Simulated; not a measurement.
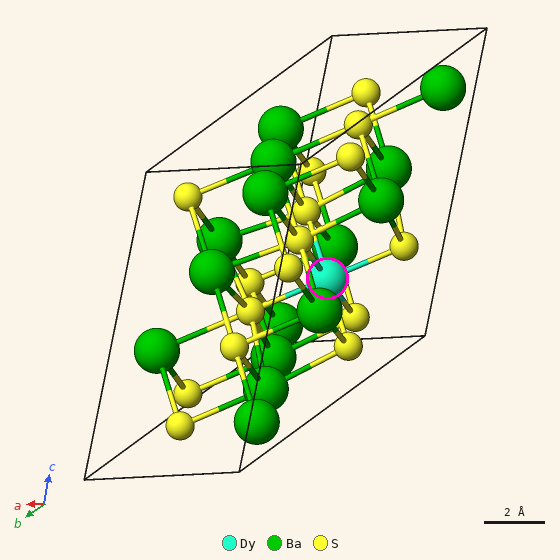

View from a general direction, drawn as a ball-and-stick model. One supercell is framed, with atoms on its boundary repeated. The host is BaS, in a cell of 32 sites, and the cell carries a charge of +1. A ring marks the defect's site.

**Identify the point defect.**

Dysprosium on a barium site (a substitutional impurity). It is bonded to six S in an octahedral arrangement at about 2.9 Å.

The atoms were relaxed in the host's cell with the program, DFT PBEsol+U, scalar-relativistic, plane waves, PAW.

Time and hardware: the PBEsol+U relaxation behind this (32 atoms in its input) took 4.7 min of wall time on 8 threads of Arm Neoverse V1, with a peak memory of 5.8 GiB. The machine was shared, and the program was a development build.
